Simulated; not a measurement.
# A series of single points on Al

System: Al (4 atoms in the cell).
Method: DFT PBE+D3(BJ), scalar-relativistic, plane waves, PAW, PAW set soft_1, no spin polarisation.

The 5 runs differ only in the geometry, by a shift of atoms along one path in a fixed cell. The shift s is measured from run 3: Al1 moves along the Cartesian direction (−1.00, 0.00, 0.00), and Al3 with it in fixed proportion. The structure derives from a Materials Project entry.

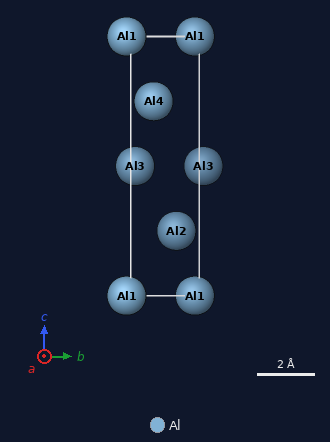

Figure 1. The structure of run 3 (spheres-only view of the cell of the calculation, along the a axis; atoms are numbered from 1 in the order of the input). An atom can appear more than once, as a periodic image.

## Input of run 3
```yaml
crystal:
  lattice:
    - [2.8144222649, 0.0, 0.0]
    - [-1.4072111325, 2.4373611784, 0.0]
    - [0.0, 0.0, 9.2410470711]
  atoms:
    - { symbol: Al, position: [-0.1389776423, -0.0622804701, 0.0] }
    - { symbol: Al, position: [0.3333333333, 0.6666666667, 0.25] }
    - { symbol: Al, position: [0.1389776423, 0.0622804701, 0.5] }
    - { symbol: Al, position: [0.6666666667, 0.3333333333, 0.75] }
basis:
  ecutwfc: 420
kpoints:
  mp_grid: { grid: [18, 18, 4] }
hamiltonian:
  xc: pbe
  pseudopotentials: { kind: paw, paw: { folder: soft_1 } }
  dispersion: d3bj
scf:
  occupations: { method: gaussian, width: 0.15 }
output:
  forces: true
  stress: true
  eigenvalues: true
```

Command:
```bash
dft run input.yaml --threads 2 --pin off --max-ram 4096MiB --backend cpu --events-out ev --progress --plain --runs-dir out
```

Run 2 differs from it as follows:
```diff
-    - { symbol: Al, position: [-0.1389776423, -0.0622804701, 0.0] }
+    - { symbol: Al, position: [-0.0850767043, -0.0622804701, 0.0] }
-    - { symbol: Al, position: [0.1389776423, 0.0622804701, 0.5] }
+    - { symbol: Al, position: [0.0850767043, 0.0622804701, 0.5] }
```

## Results, with one run withheld

| run | shift s of Al1 (Å) | free energy per atom, from the lowest run given (meV) | pressure (GPa) | force along the path (eV/Å) |
| --- | --- | --- | --- | --- |
| 1 | −0.3035 | 0.00 | 0.22 | 0.000 |
| 2 | −0.1517 | ? | ? | ? |
| 3 | 0.0000 | 19.43 | 1.01 | −0.522 |
| 4 | 0.1517 | 44.46 | 1.95 | −0.797 |
| 5 | 0.3035 | 79.47 | 3.15 | −1.038 |

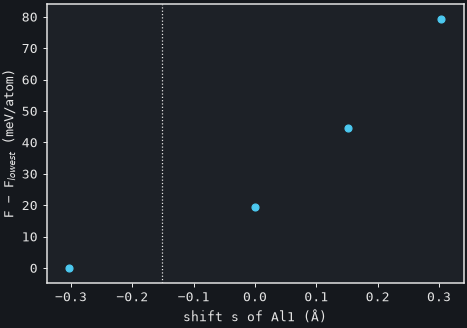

Figure 2. Free energy per atom of the runs given; the dotted line marks run 2.

Fit the runs given and predict run 2.

A quadratic polynomial in the coordinate, fitted to the 4 runs given, misses them by at most 0.06 meV per atom. With x = s − 0.0379, it reads F = 24.752 + 147.65 x + 220.06 x² (meV per atom). At run 2 it gives 4.67 meV per atom, and the run itself gives 4.78. The slope of the fit gives a force −dF/ds of −0.257 eV/Å along the path (summed over the atoms that move), and the printed forces give −0.254 eV/Å. The fit has its minimum at s = −0.2976 Å.

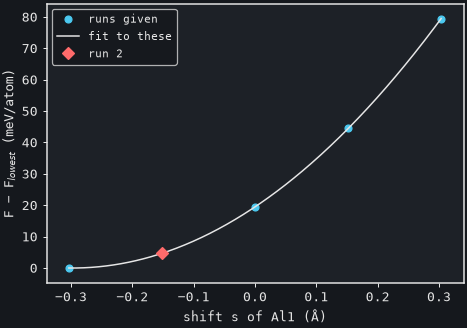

Figure 3. The fit and the withheld run.

## Output, shortened to warnings, some set-up lines, iterations and results (run 2)
```
Basis set: ecut = 420 eV, 1243 PW (Γ), exchange–correlation on 40×40×128 points (8 copies of the dense FFT grid, shifted against one another)
Symmetry: 2 space group operations
k-points: 492 of 1296 (time reversal used)
Initial density: superposition of atomic densities (chi_scale 0.1, normalization cell)
[...]
SCF iter   1: F=—  HF=-2151.454821 eV  |F-HF|=—  |Δ(HF+E_count)|=         —  Δρ=2.33e-2  dr2=3.58e-1  ethr=3.10e-3  ⟨swp⟩=6.5  Hψ=86747  notcnv=0  defer=18
SCF iter   2: F=—  HF=-2151.391622 eV  |F-HF|=—  |Δ(HF+E_count)|=   6.32e-2  Δρ=1.54e-2  dr2=1.58e-1  ethr=2.98e-3  ⟨swp⟩=1.0  Hψ=10841  notcnv=0  defer=59
SCF iter   3: F=—  HF=-2151.307778 eV  |F-HF|=—  |Δ(HF+E_count)|=   8.38e-2  Δρ=3.07e-4  dr2=4.34e-5  ethr=1.32e-3  ⟨swp⟩=1.1  Hψ=5952  notcnv=0  defer=290
SCF iter   4: F=—  HF=-2151.307443 eV  |F-HF|=—  |Δ(HF+E_count)|=   3.34e-4  Δρ=1.09e-4  dr2=2.12e-5  ethr=3.62e-7  ⟨swp⟩=2.0  Hψ=8909  notcnv=0  defer=290
SCF iter   5: F=—  HF=-2151.307448 eV  |F-HF|=—  |Δ(HF+E_count)|=   5.28e-6  Δρ=4.20e-5  dr2=4.53e-6  ethr=1.77e-7  ⟨swp⟩=2.0  Hψ=7948  notcnv=0  defer=290
SCF iter   6: F=—  HF=-2151.307447 eV  |F-HF|=—  |Δ(HF+E_count)|=   1.25e-6  Δρ=7.85e-6  dr2=1.25e-7  ethr=3.77e-8  ⟨swp⟩=2.0  Hψ=7736  notcnv=0  defer=290
SCF iter   7: F=-2151.307447 eV  HF=-2151.307447 eV  |F-HF|=1.37e-8  |Δ(HF+E_count)|=   2.14e-8  Δρ=3.15e-6  dr2=1.86e-8  ethr=8.33e-10  ⟨swp⟩=8.1  Hψ=30731  notcnv=0
SCF 1 converged in 7 iterations: F = -2151.307447 eV  dr2 = 1.86e-8
SCF converged after 7 iterations
Free energy (F): -2151.307447 eV
Harris-Foulkes:  -2151.307447 eV  (|F-HF|=1.37e-8)
Internal energy: -2151.289616 eV  (E = F + TS)
E sigma→0 (E₀):  -2151.298532 eV
Entropy (-TS):   -0.017831 eV (-4.458 meV/atom)
Fermi energy:    8.324232 eV
--- Per-component energies (eV) ---
  E_band       = 45.924030
  E_kinetic    = 92.444988
  E_local      = 44.358012  (includes V_loc(G=0)·N_el)
  E_nonlocal   = 40.572400
  E_hartree    = 0.438893
  E_xc         = -151.844198
  E_vxc        = -118.093698  (∫ρ·V_xc dr)
  E_paw        = -1877.926120  (= ΣΔE_a)
  E_vpaw       = -14.235452  (= ΣTr[D̂ρ^β])
  E_aug_tail   = -0.000009  (compensation charges beyond the density's cutoff)
  E_ewald      = -297.930296
  E_disp       = -1.403286  (pairwise vdW)
  E_smearing   = -0.017831  (= −TS)
  E_closure    = 0.000000  (closes the sum)
  Σ components = -2151.307447   (vs F -2151.307447, Δ=0.00e0)
--- Forces (eV/Å), atoms counted from 1 ---
  atom   1  Al     0.12679722     0.12681591    -0.01331154
  atom   2  Al    -0.06413085     0.00035804     0.01331121
  atom   3  Al    -0.12679722    -0.12681591    -0.01331154
  atom   4  Al     0.06413085    -0.00035804     0.01331121
  max |Σ_I F_I| component: 6.51e-7 eV/Å
--- Stress (GPa, compression-positive) ---
        0.010532      -0.009314       0.000000
       -0.009314       0.011934       0.000000
        0.000000       0.000000       1.237254
  P = ⅓ Tr σ = 0.4199 GPa (4.199 kbar)
```

Cost: 5 timed runs behind this (PBE+D3(BJ) single point; inputs of 4 atoms) took 23 to 46 s of wall time each (median 42 s), on 2 threads of Arm Neoverse N1. The hosts were shared, so the times are rough. The program was a development build.
